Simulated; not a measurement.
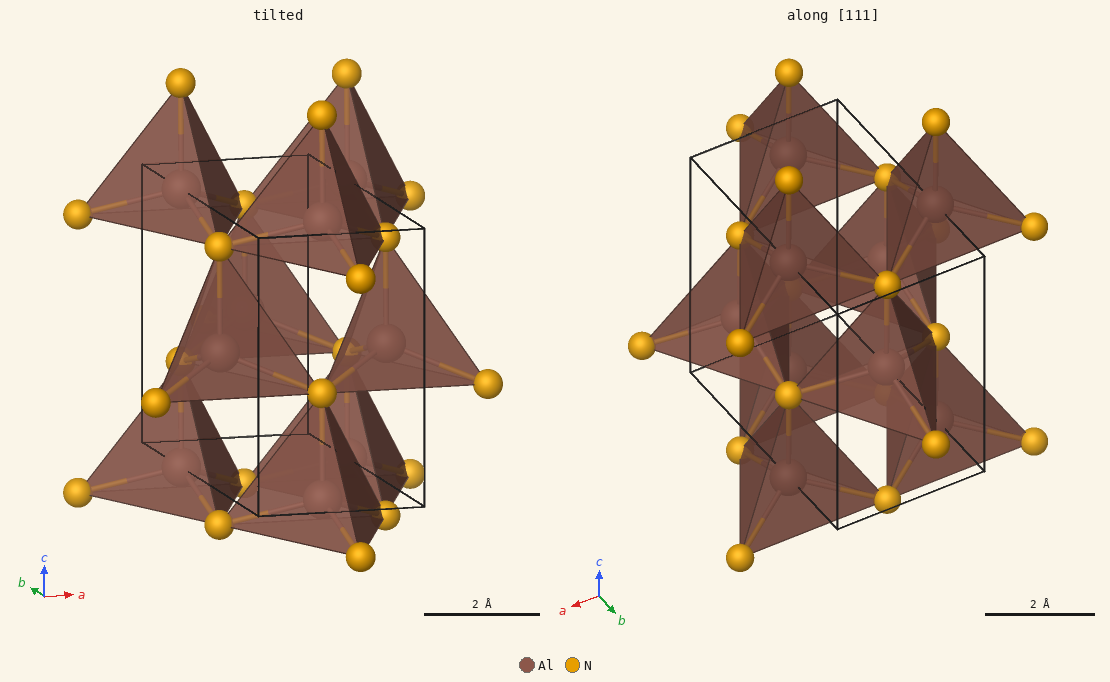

Figure: polyhedral view slightly off an axis and along [111]. The frame is the conventional unit cell; atoms at its boundary are shown with their periodic copies. A few atoms beyond the faces are included. Cell: a = 3.130 Å, b = 5.422 Å, c = 5.023 Å, α = 90.00°, β = 92.58°, γ = 90.00°.

Formula: AlN. The structure has Cc (No. 9) symmetry and a base-centred monoclinic lattice. With Z = 4, the cell contains 4 Al, 4 N. The polyhedra are AlN4 tetrahedra; they share corners. The Al atoms are each bonded to four N in a tetrahedral arrangement at about 1.9 Å. Around each N lie four Al in a tetrahedral arrangement at about 1.9 Å. The bonds build a three-dimensional framework.

The model was built from a structure listed in the Materials Project. Later steps of the study changed the cell or its atoms. It went into a calculation with the program.

The run behind this (4 atoms in its input, 2 SCF iterations) needed 8.3 s of wall time on one thread of Intel Xeon 6975P-C (Granite Rapids), with a peak memory of 0.44 GiB. The host was shared, and the program was a development build.
